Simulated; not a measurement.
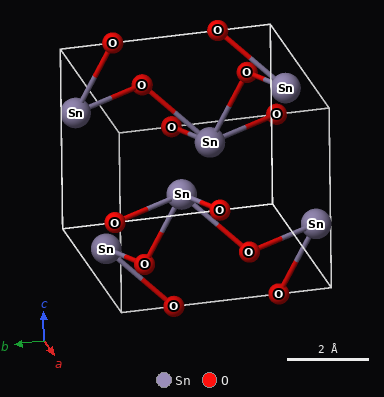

Ball-and-stick drawing of the structure, looking from a general direction. The wireframe shows the conventional unit cell.

Cell parameters: a = 5.297 Å, b = 5.457 Å, c = 4.837 Å, α = 90.00°, β = 92.45°, γ = 90.00°.

Bonds are drawn for O–Sn up to 2.67 Å (cut-off distances).

Question: Count the atoms and give the formula.

Answer: SnO. The cell holds 4 Sn, 4 O, counting shared atoms by their share.

Question: Which Bravais lattice does it have?

Answer: Base-centred monoclinic.

Question: State the space group and its number.

Answer: C2/m (No. 12), with Sn on 4i and O on 4g.

Question: What is Sn bonded to?

Answer: Each Sn has four O at about 2.2 to 2.3 Å.

Question: What is the topology of the bonding, in broad terms?

Answer: The contacts within bonding distance build SnO layers parallel to (001).

Its origin is a structure as deposited in the Crystallography Open Database. The cell was then strained or its atoms displaced on purpose. The program was used for an electronic-structure calculation on it.

At this level of theory the cell isn't at rest (compressed, at 4 GPa), so its distances can differ from those at equilibrium, the more so the softer the solid.

The run behind this (4 atoms in its input) needed 7.6 s of wall time on one thread of Intel Xeon 6975P-C (Granite Rapids), with a peak memory of 0.54 GiB. Launch command: `dft run input.yaml --threads 1 --pin off --max-ram 4096MiB --backend cpu --events-out ev --progress --plain --runs-dir out`. The host was shared, and the program was a development build.
